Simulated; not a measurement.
# A series of single points on GaN

System: GaN (4 atoms in the cell).
Method: DFT PBEsol, scalar-relativistic, plane waves, PAW, no spin polarisation.

The 5 runs differ only in the geometry, by a shift of atoms along one path in a fixed cell. The shift s is measured from run 3: Ga1 moves along the Cartesian direction (0.00, 0.00, −1.00), and Ga2, N3 and N4 with it in fixed proportion. The structure derives from an entry of the Crystallography Open Database.

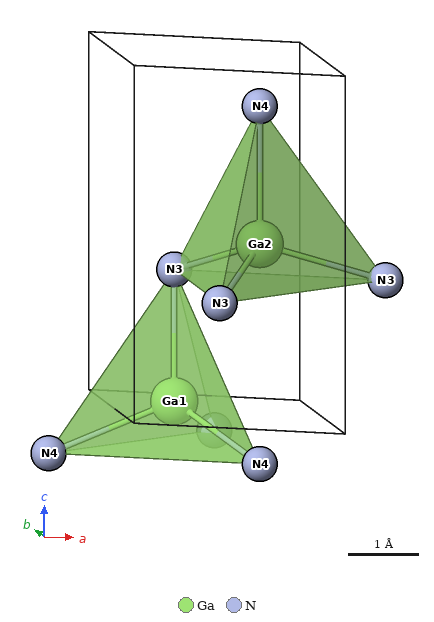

Figure 1. The structure of run 3 (polyhedral view of the cell of the calculation, seen slightly off an axis; polyhedra are completed across the faces of the cell; atoms are numbered from 1 in the order of the input).

### Input of run 3
```yaml
crystal:
  lattice:
    - [3.1825784872, 0.0, 0.0]
    - [-1.5912892436, 2.7561938194, 0.0]
    - [0.0, 0.0, 5.1854260795]
  atoms:
    - { symbol: Ga, position: [0.3333333333, 0.6666666667, 1.0088365163] }
    - { symbol: Ga, position: [0.6666666667, 0.3333333333, 0.4895516979] }
    - { symbol: "N", position: [0.3333333333, 0.6666666667, 0.3769165997] }
    - { symbol: "N", position: [0.6666666667, 0.3333333333, 0.8746951861] }
basis:
  ecutwfc: 420
kpoints:
  mp_grid: { grid: [12, 12, 6] }
hamiltonian:
  xc: pbesol
scf:
  occupations: { method: gaussian, width: 0.05 }
output:
  forces: true
  stress: true
  eigenvalues: true
```

Command:
```bash
dft run input.yaml --threads 2 --pin off --max-ram 5120MiB --backend cpu --events-out ev --progress --plain --runs-dir out
```

Run 4 differs from it as follows:
```diff
-    - { symbol: Ga, position: [0.3333333333, 0.6666666667, 1.0088365163] }
-    - { symbol: Ga, position: [0.6666666667, 0.3333333333, 0.4895516979] }
-    - { symbol: "N", position: [0.3333333333, 0.6666666667, 0.3769165997] }
-    - { symbol: "N", position: [0.6666666667, 0.3333333333, 0.8746951861] }
+    - { symbol: Ga, position: [0.3333333333, 0.6666666667, 1.0040153117] }
+    - { symbol: Ga, position: [0.6666666667, 0.3333333333, 0.4943729025] }
+    - { symbol: "N", position: [0.3333333333, 0.6666666667, 0.3763612463] }
+    - { symbol: "N", position: [0.6666666667, 0.3333333333, 0.8752505395] }
```

### Results, with one run withheld

| run | shift s of Ga1 (Å) | free energy per atom, from the lowest run given (meV) | pressure (GPa) | gap on the mesh (eV) | force along the path (eV/Å) |
| --- | --- | --- | --- | --- | --- |
| 1 | −0.1000 | 138.00 | 3.03 | 1.05 | 8.300 |
| 2 | −0.0750 | 90.49 | 2.09 | 1.25 | 6.905 |
| 3 | 0.0000 | 0.00 | 0.33 | 1.75 | 2.753 |
| 4 | 0.0250 | ? | ? | ? | ? |
| 5 | 0.1500 | 51.67 | 1.34 | 1.44 | −5.516 |

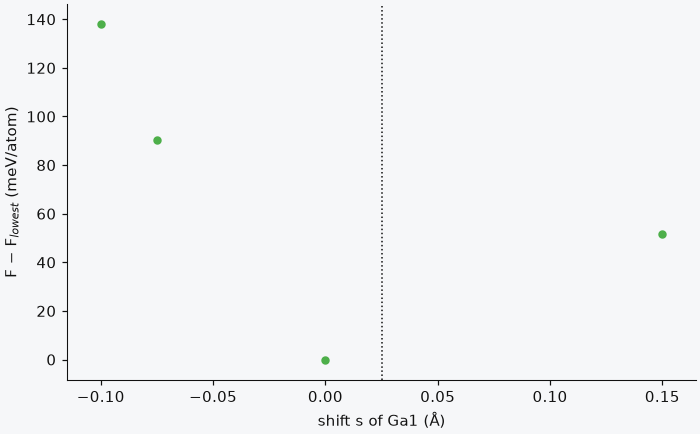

Figure 2. Free energy per atom of the runs given; the dotted line marks run 4.

Fit the runs given and predict run 4.

A quadratic polynomial in the coordinate, fitted to the 4 runs given, misses them by at most 0.05 meV per atom. With x = s + 0.0062, it reads F = 4.5257 − 775.61 x + 6897.8 x² (meV per atom). At run 4 it gives −12.96 meV per atom, and the run itself gives −12.90. The slope of the fit gives a force −dF/ds of 1.381 eV/Å along the path (summed over the atoms that move), and the printed forces give 1.376 eV/Å. The fit has its minimum at s = 0.0500 Å. The gap on the mesh lies between 1.05 eV (run 1) and 1.84 eV (run 4); run 4 has 1.84 eV. These are gaps of this functional on this mesh, which can miss the band edges; they aren't the measured gap.

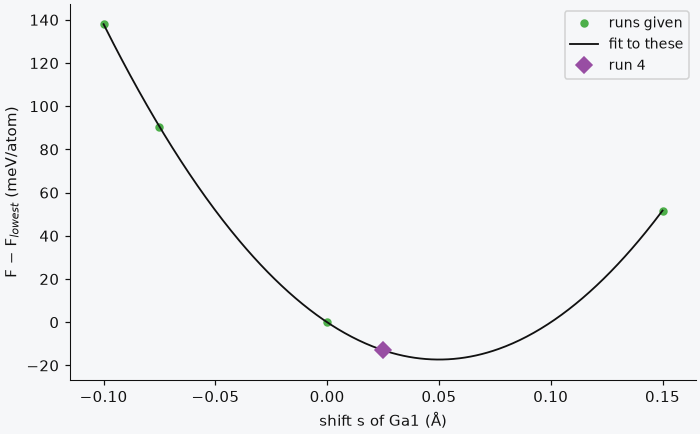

Figure 3. The fit and the withheld run.

### Output, shortened to warnings, some set-up lines, iterations and results (run 4)
```
Basis set: ecut = 420 eV, 893 PW (Γ), exchange–correlation on 48×48×72 points (8 copies of the dense FFT grid, shifted against one another)
Symmetry: 6 space group operations
k-points: 100 of 864 (time reversal used)
Initial density: superposition of atomic densities (neutral atoms: chi_scale 0, normalization atom), corrected by the library's trained network
[...]
SCF iter   1: F=—  HF=-8245.697223 eV  |F-HF|=—  |Δ(HF+E_count)|=         —  Δρ=1.27e-2  dr2=7.11e-2  ethr=1.77e-3  ⟨swp⟩=5.0  Hψ=8750  notcnv=0
SCF iter   2: F=—  HF=-8245.677149 eV  |F-HF|=—  |Δ(HF+E_count)|=   2.01e-2  Δρ=1.89e-3  dr2=1.65e-3  ethr=1.98e-4  ⟨swp⟩=2.1  Hψ=3766  notcnv=0
SCF iter   3: F=—  HF=-8245.676948 eV  |F-HF|=—  |Δ(HF+E_count)|=   2.01e-4  Δρ=8.88e-4  dr2=2.71e-4  ethr=4.57e-6  ⟨swp⟩=2.2  Hψ=2814  notcnv=0
SCF iter   4: F=—  HF=-8245.676970 eV  |F-HF|=—  |Δ(HF+E_count)|=   2.24e-5  Δρ=2.24e-4  dr2=2.39e-5  ethr=7.52e-7  ⟨swp⟩=2.1  Hψ=4004  notcnv=0
SCF iter   5: F=—  HF=-8245.676942 eV  |F-HF|=—  |Δ(HF+E_count)|=   2.83e-5  Δρ=1.06e-4  dr2=3.40e-6  ethr=6.64e-8  ⟨swp⟩=2.0  Hψ=3970  notcnv=0
SCF iter   6: F=—  HF=-8245.676944 eV  |F-HF|=—  |Δ(HF+E_count)|=   2.35e-6  Δρ=3.54e-5  dr2=5.59e-7  ethr=9.44e-9  ⟨swp⟩=2.0  Hψ=3984  notcnv=0
SCF iter   7: F=-8245.676944 eV  HF=-8245.676944 eV  |F-HF|=2.46e-8  |Δ(HF+E_count)|=   1.07e-7  Δρ=8.63e-6  dr2=2.56e-8  ethr=2.78e-10  ⟨swp⟩=5.5  Hψ=9847  notcnv=0
SCF 1 converged in 7 iterations: F = -8245.676944 eV  dr2 = 2.56e-8
SCF converged after 7 iterations
Free energy (F): -8245.676944 eV
Harris-Foulkes:  -8245.676944 eV  (|F-HF|=2.46e-8)
Internal energy: -8245.676944 eV  (E = F + TS)
E sigma→0 (E₀):  -8245.676944 eV
Fermi energy:    10.569847 eV
--- Per-component energies (eV) ---
  E_band       = -13.235053
  E_kinetic    = 493.552357
  E_local      = -3898.794399  (includes V_loc(G=0)·N_el)
  E_nonlocal   = 951.064855
  E_hartree    = 1791.558757
  E_xc         = -255.419184
  E_vxc        = -267.779496  (∫ρ·V_xc dr)
  E_paw        = -4152.051516  (= ΣΔE_a)
  E_vpaw       = -874.392360  (= ΣTr[D̂ρ^β])
  E_aug_tail   = 0.000105  (compensation charges beyond the density's cutoff)
  E_ewald      = -3177.370073
  E_core_change = 1.782153  (= ΣΔE_core)
  E_smearing   = -0.000000  (= −TS)
  E_closure    = -0.000000  (closes the sum)
  Σ components = -8245.676944   (vs F -8245.676944, Δ=0.00e0)
--- Forces (eV/Å), atoms counted from 1 ---
  atom   1  Ga     0.00000000     0.00000000    -0.70659536
  atom   2  Ga    -0.00000000    -0.00000000     0.66609943
  atom   3  N     -0.00000000     0.00000000     0.00503141
  atom   4  N      0.00000000    -0.00000000     0.03545192
  max |Σ_I F_I| component: 1.26e-5 eV/Å
--- Stress (GPa, compression-positive) ---
        0.063058       0.000000       0.000000
        0.000000       0.063058      -0.000000
        0.000000      -0.000000       0.126446
  P = ⅓ Tr σ = 0.0842 GPa (0.842 kbar)
```

Time and hardware: 5 timed runs behind this (PBEsol single point; inputs of 4 atoms) took 7.2 to 8.9 s of wall time each (median 8.2 s), on 2 threads of Intel Xeon at 2.7 GHz. The hosts were shared with other jobs. The program was a development build.
